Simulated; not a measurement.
# Geometry relaxation, with input and output: GeSb4Te4 (part 2 of 2)

GeSb4Te4 (9 atoms in the cell); DFT PBE, scalar-relativistic, plane waves, PAW, no spin polarisation; cutoff 420 eV, 12×12×2 k-mesh, Gaussian smearing of 0.01 eV. The structure derives from a Materials Project entry. It belongs to a series of runs on one base structure; here: uniaxial strain along c, a, b and atoms relaxed: -2.0 %.

Geometry of the input (Å; fractional positions):
```
4.3516  0.0000  0.0000
-2.1758  3.7686  0.0000
0.0000  0.0000  17.2956
Ge 0.0000  0.0000  0.0000
Sb 0.3333  0.6667  0.5441
Sb 0.6667  0.3333  0.4559
Sb 0.6667  0.3333  0.7908
Sb 0.3333  0.6667  0.2092
Te 0.3333  0.6667  0.9045
Te 0.6667  0.3333  0.0955
Te 0.0000  0.0000  0.6940
Te 0.0000  0.0000  0.3060
```

## Output, continued
```
  k-point 0: bands = ["-28.0141", "-28.0141", "-28.0141", "-28.0141", "-28.0110", "-28.0110", "-28.0110", "-28.0110", "-28.0101", "-28.0101", "-27.7854", "-27.7852", "-27.7837", "-27.7837", "-27.7829", "-27.7829", "-27.7733", "-27.7733", "-27.7732", "-27.7732", "-20.5628", "-20.5628", "-20.5628", "-20.5628", "-20.5608", "-20.5608", "-20.5585", "-20.5585", "-20.5585", "-20.5585", "-19.9698", "-19.9698", "-19.9067", "-19.9067", "-19.8874", "-19.8227", "-19.8227", "-19.8198", "-19.7661", "-19.7661", "-15.8522", "-15.8522", "-15.8489", "-15.8474", "-15.8474", "-3.9418", "-3.7018", "-3.1240", "-2.3101", "-2.1496", "0.4011", "0.8467", "2.6905", "2.8647", "6.7368", "6.9798", "6.9798", "6.9816", "6.9816", "7.0238", "7.3960", "7.3960", "7.5996", "7.5996", "7.9259", "8.0310", "8.0690", "8.0690", "9.1807", "9.3085", "9.3085", "9.6057", "10.0195", "10.0195", "10.3790", "10.4523", "10.7823", "10.7823", "11.3243", "11.5608", "11.5608", "13.8670", "14.1291"]
  k-point 1: bands = ["-28.0141", "-28.0141", "-28.0141", "-28.0141", "-28.0110", "-28.0110", "-28.0110", "-28.0110", "-28.0101", "-28.0101", "-27.7854", "-27.7852", "-27.7837", "-27.7837", "-27.7829", "-27.7829", "-27.7733", "-27.7733", "-27.7732", "-27.7732", "-20.5628", "-20.5628", "-20.5628", "-20.5628", "-20.5608", "-20.5608", "-20.5585", "-20.5585", "-20.5585", "-20.5585", "-19.9698", "-19.9698", "-19.9067", "-19.9067", "-19.8874", "-19.8227", "-19.8227", "-19.8198", "-19.7661", "-19.7661", "-15.8522", "-15.8522", "-15.8489", "-15.8474", "-15.8474", "-3.9239", "-3.7449", "-3.0210", "-2.5604", "-1.9462", "0.1724", "1.2025", "2.2340", "3.1856", "6.5392", "6.9775", "6.9775", "6.9843", "6.9843", "7.3352", "7.3834", "7.3834", "7.6287", "7.6287", "7.6787", "8.0380", "8.0380", "8.1577", "9.1002", "9.4346", "9.4346", "9.7783", "9.7983", "9.7983", "10.1401", "10.5705", "11.0539", "11.0539", "11.3486", "11.3845", "11.3845", "13.9852", "13.9974"]
  k-point 2: bands = ["-28.0141", "-28.0141", "-28.0141", "-28.0141", "-28.0110", "-28.0110", "-28.0110", "-28.0110", "-28.0101", "-28.0101", "-27.7854", "-27.7852", "-27.7837", "-27.7837", "-27.7829", "-27.7829", "-27.7733", "-27.7732", "-27.7732", "-27.7731", "-20.5628", "-20.5628", "-20.5625", "-20.5625", "-20.5607", "-20.5607", "-20.5587", "-20.5587", "-20.5586", "-20.5586", "-19.9696", "-19.9670", "-19.9063", "-19.9051", "-19.8866", "-19.8239", "-19.8231", "-19.8205", "-19.7691", "-19.7663", "-15.8523", "-15.8521", "-15.8488", "-15.8474", "-15.8473", "-3.8821", "-3.6446", "-3.0721", "-2.2760", "-2.0901", "0.4094", "0.8334", "2.6013", "2.7277", "6.3441", "6.3982", "6.6236", "6.7288", "6.8349", "6.8612", "7.1603", "7.3310", "7.4535", "7.6893", "7.8114", "7.9751", "8.1956", "8.5845", "8.9417", "9.5385", "9.5522", "9.7843", "9.8994", "9.9255", "10.5034", "10.7750", "11.1204", "11.1721", "11.4685", "11.5532", "11.6703", "13.6721", "13.8791"]
  k-point 85: bands = ["-28.0141", "-28.0141", "-28.0130", "-28.0130", "-28.0113", "-28.0113", "-28.0109", "-28.0109", "-28.0094", "-28.0094", "-27.7849", "-27.7849", "-27.7840", "-27.7839", "-27.7832", "-27.7828", "-27.7732", "-27.7731", "-27.7720", "-27.7718", "-20.5641", "-20.5641", "-20.5610", "-20.5610", "-20.5592", "-20.5592", "-20.5588", "-20.5588", "-20.5584", "-20.5584", "-19.9655", "-19.9095", "-19.9018", "-19.8643", "-19.8627", "-19.8613", "-19.8448", "-19.8414", "-19.8124", "-19.7690", "-15.8545", "-15.8517", "-15.8483", "-15.8470", "-15.8461", "-2.2978", "-2.2885", "-2.2124", "-2.0592", "-0.7559", "-0.3517", "-0.2798", "0.7932", "1.0354", "3.5521", "4.3411", "4.9379", "5.4043", "5.4284", "5.4673", "5.6361", "6.5135", "6.5400", "6.7059", "6.8303", "6.9983", "7.4336", "7.7430", "8.7515", "9.3511", "9.7365", "10.6479", "10.8321", "10.8972", "11.0570", "11.1499", "11.9167", "12.0312", "12.2607", "13.2688", "13.7198", "13.7213", "14.3162"]
--- Relaxed structure (4 steps of the walk, 4 accepted, 1 SCFs on fresh bases) ---
  F+E_penalty+E_count = -58153.51699605 eV   max|allowed force component| = 2.559e-3 eV/Å   (the final SCF, on the basis selected at the relaxed cell)
  cell:  # Å, volume = 283.3092 Å³
    - [4.349073168847162, 7.074068087893015e-19, -3.3486930830464374e-82]
    - [-2.174536584423581, 3.766407847138932, 2.8507977247903463e-82]
    - [-1.3309430898777687e-81, 5.39917519472027e-82, 17.2956369707]
  atoms:
    - { symbol: Ge, position: [-7.51178957736495e-27, 6.0969803070061846e-27, -4.727285052306297e-125] }
    - { symbol: Sb, position: [0.3333333333073961, 0.6666666666926041, 0.5447037119067031] }
    - { symbol: Sb, position: [0.666666666692604, 0.33333333330739606, 0.4552962880932971] }
    - { symbol: Sb, position: [0.6666666673086282, 0.3333333326913717, 0.7887479482661914] }
    - { symbol: Sb, position: [0.3333333326913718, 0.6666666673086283, 0.2112520517338085] }
    - { symbol: Te, position: [0.3333333333284221, 0.6666666666715779, 0.9036374030097988] }
    - { symbol: Te, position: [0.6666666666715779, 0.333333333328422, 0.09636259699020126] }
    - { symbol: Te, position: [2.948251591004165e-10, -2.948251616637177e-10, 0.6906128550995142] }
    - { symbol: Te, position: [-2.9482515910041674e-10, 2.948251616637176e-10, 0.30938714490048597] }
```

## Trajectory as extended XYZ (Å, eV, eV/Å), 5 frames, from step=1 to step=5
```
9
Lattice="4.3516 0.0000 0.0000 -2.1758 3.7686 0.0000 0.0000 0.0000 17.2956" Properties=species:S:1:pos:R:3:forces:R:3 step=1 energy=-58153.50910 pressure_GPa=0.48
Ge    0.0000    0.0000    0.0000    0.0000   0.0000   0.0000
Sb    0.0000    2.5124    9.4105    0.0000   0.0000   0.1306
Sb    2.1758    1.2562    7.8851    0.0000   0.0000  -0.1306
Sb    2.1758    1.2562   13.6768    0.0000   0.0000   0.0306
Sb    0.0000    2.5124    3.6188    0.0000   0.0000  -0.0306
Te    0.0000    2.5124   15.6442    0.0000   0.0000   0.0045
Te    2.1758    1.2562    1.6514    0.0000   0.0000  -0.0045
Te    0.0000    0.0000   12.0026    0.0000   0.0000  -0.1336
Te    0.0000    0.0000    5.2930    0.0000   0.0000   0.1336
9
Lattice="4.3562 0.0000 0.0000 -2.1781 3.7725 0.0000 0.0000 0.0000 17.2956" Properties=species:S:1:pos:R:3:forces:R:3 step=2 energy=-58153.51603 pressure_GPa=-0.00
Ge    0.0000    0.0000    0.0000    0.0000   0.0000   0.0000
Sb    0.0000    2.5150    9.4242    0.0000   0.0000  -0.0508
Sb    2.1781    1.2575    7.8714    0.0000   0.0000   0.0508
Sb    2.1781    1.2575   13.6459    0.0000   0.0000  -0.0273
Sb    0.0000    2.5150    3.6498    0.0000   0.0000   0.0273
Te    0.0000    2.5150   15.6326    0.0000   0.0000  -0.0143
Te    2.1781    1.2575    1.6630    0.0000   0.0000   0.0143
Te    0.0000    0.0000   11.9450    0.0000   0.0000   0.0309
Te    0.0000    0.0000    5.3506    0.0000   0.0000  -0.0309
9
Lattice="4.3493 0.0000 0.0000 -2.1746 3.7666 0.0000 0.0000 0.0000 17.2956" Properties=species:S:1:pos:R:3:forces:R:3 step=3 energy=-58153.51699 pressure_GPa=0.18
Ge    0.0000    0.0000    0.0000    0.0000   0.0000   0.0000
Sb    0.0000    2.5111    9.4206    0.0000   0.0000   0.0034
Sb    2.1746    1.2555    7.8750    0.0000   0.0000  -0.0034
Sb    2.1746    1.2555   13.6367    0.0000   0.0000   0.0096
Sb    0.0000    2.5111    3.6589    0.0000   0.0000  -0.0096
Te    0.0000    2.5111   15.6246    0.0000   0.0000   0.0106
Te    2.1746    1.2555    1.6711    0.0000   0.0000  -0.0106
Te    0.0000    0.0000   11.9413    0.0000   0.0000  -0.0049
Te    0.0000    0.0000    5.3544    0.0000   0.0000   0.0049
9
Lattice="4.3491 0.0000 0.0000 -2.1745 3.7664 0.0000 0.0000 0.0000 17.2956" Properties=species:S:1:pos:R:3:forces:R:3 step=4 energy=-58153.51706 pressure_GPa=0.19
Ge    0.0000    0.0000    0.0000    0.0000   0.0000   0.0000
Sb    0.0000    2.5109    9.4210    0.0000   0.0000   0.0013
Sb    2.1745    1.2555    7.8746    0.0000   0.0000  -0.0013
Sb    2.1745    1.2555   13.6419    0.0000   0.0000  -0.0026
Sb    0.0000    2.5109    3.6537    0.0000   0.0000   0.0026
Te    0.0000    2.5109   15.6290    0.0000   0.0000  -0.0015
Te    2.1745    1.2555    1.6667    0.0000   0.0000   0.0015
Te    0.0000    0.0000   11.9446    0.0000   0.0000   0.0012
Te    0.0000    0.0000    5.3510    0.0000   0.0000  -0.0012
9
Lattice="4.3491 0.0000 0.0000 -2.1745 3.7664 0.0000 0.0000 0.0000 17.2956" Properties=species:S:1:pos:R:3:forces:R:3 step=5 energy=-58153.51700 pressure_GPa=0.19
Ge    0.0000    0.0000    0.0000    0.0000   0.0000   0.0000
Sb    0.0000    2.5109    9.4210    0.0000   0.0000   0.0013
Sb    2.1745    1.2555    7.8746    0.0000   0.0000  -0.0013
Sb    2.1745    1.2555   13.6419    0.0000   0.0000  -0.0026
Sb    0.0000    2.5109    3.6537    0.0000   0.0000   0.0026
Te    0.0000    2.5109   15.6290    0.0000   0.0000  -0.0015
Te    2.1745    1.2555    1.6667    0.0000   0.0000   0.0015
Te    0.0000    0.0000   11.9446    0.0000   0.0000   0.0012
Te    0.0000    0.0000    5.3510    0.0000   0.0000  -0.0012
```

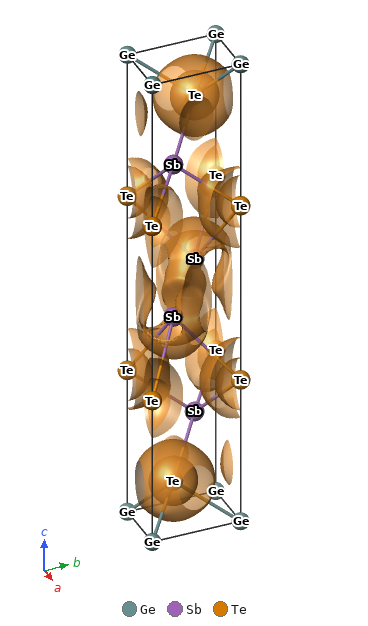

Figure 1. Isosurface of the ELF at 0.5 (orange), seen slightly off an axis. Core shells and regions of very low density are left out. Sticks mark near contacts. The outline is the cell set on symmetry axes. Along the contacts the grid gives the following. Ge–Te (3.01 Å): the ELF is about 0.55 at the midpoint. Sb–Te (3.03 Å): the ELF is about 0.60 at the midpoint. Core electrons are frozen (PAW), so the fields are smoothed inside the atomic spheres.

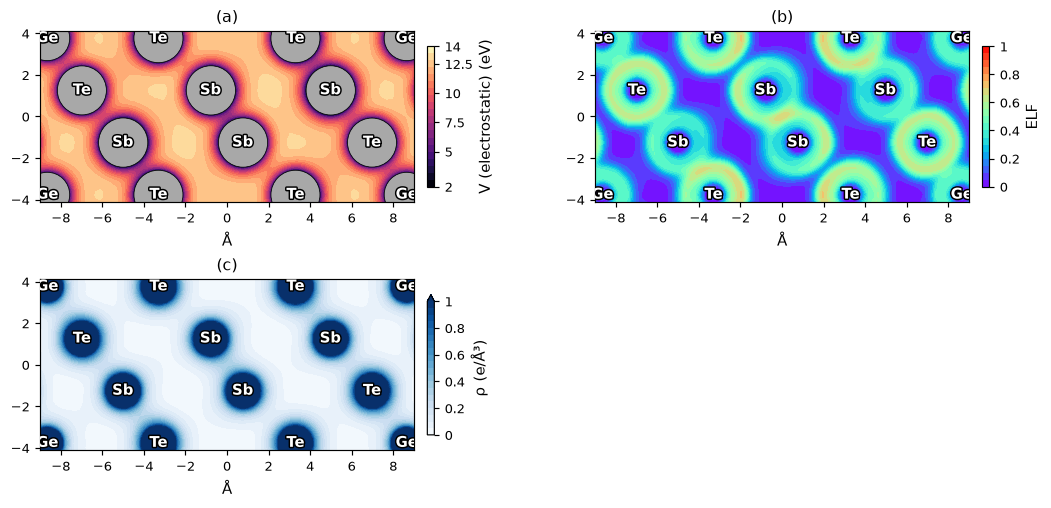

Figure 2. (a) electrostatic potential (local pseudopotential plus Hartree) felt by an electron; (b) electron localisation function; (c) valence electron density on the (110) plane of the conventional cell. Grey discs, where drawn, cover atomic cores. The section cuts through Ge, Sb and Te sites. Ge–Te (3.01 Å): the density is about 0.25 e/Å³ at the midpoint; the ELF is about 0.55 at the midpoint. Sb–Te (3.03 Å): ρ at the midpoint is about 0.3 e/Å³; the ELF is about 0.60 at the midpoint. Sb–Te (3.20 Å): ρ is about 0.22 e/Å³ halfway; the ELF is about 0.45 at the midpoint. Away from the nuclei the density in this plane falls to 0.02 e/Å³ at its lowest. Outside the cores the potential energy rises away from the atoms and is highest about 2.8 Å from the nearest atoms; outside the discs it spans about 11 eV, and its zero is arbitrary.

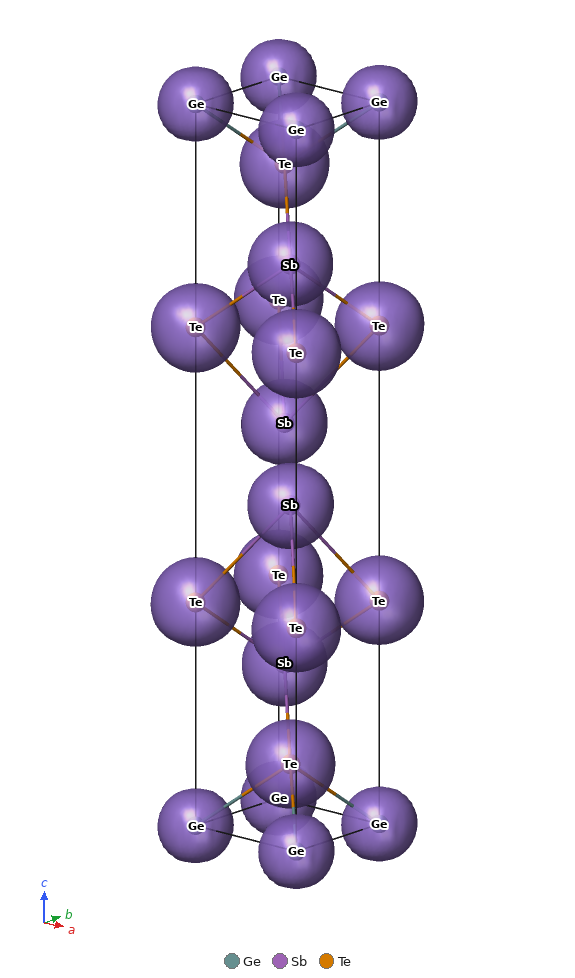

Figure 3. Isosurface of the valence charge density (pseudo) at 0.5 e/Å³ (purple), seen at an oblique angle. Sticks mark near contacts. The outline is the cell set on symmetry axes. At this value the density breaks into separate islands; it holds about 75 % of the electrons treated as valence (semicore included). It is pinched off along the Ge–Te (3.01 Å), Sb–Te (3.03 Å) and Sb–Te (3.20 Å) contacts. On the grid the lowest density along these lines, outside the cores, is 0.24 e/Å³ (Ge–Te, 3.01 Å), 0.3 e/Å³ (Sb–Te, 3.03 Å) and 0.22 e/Å³ (Sb–Te, 3.20 Å).

## Summary

| quantity | value |
| --- | --- |
| outcome | converged |
| space group (tolerance 0.01 Å) | P-3m1 (164) |
| electrons treated | 138 |
| free energy | −58153.5170 eV |
| Fermi energy | 9.227 eV |
| gap on the k-point mesh | 0.08 eV |
| pressure | 0.19 GPa |
| final volume | 283.31 Å³ |
| largest force (length of the vector) at the end | 0.003 eV/Å |
| final cell | a = 4.349 Å, b = 4.349 Å, c = 17.296 Å, α = 90.00°, β = 90.00°, γ = 120.00° |
| hardware | 2 threads of Intel Xeon (Granite Rapids), 192 GiB of memory available, shared host |
| wall time | 2.8 min (CPU time 5.4 min) |
| peak memory | 1.6 GiB |
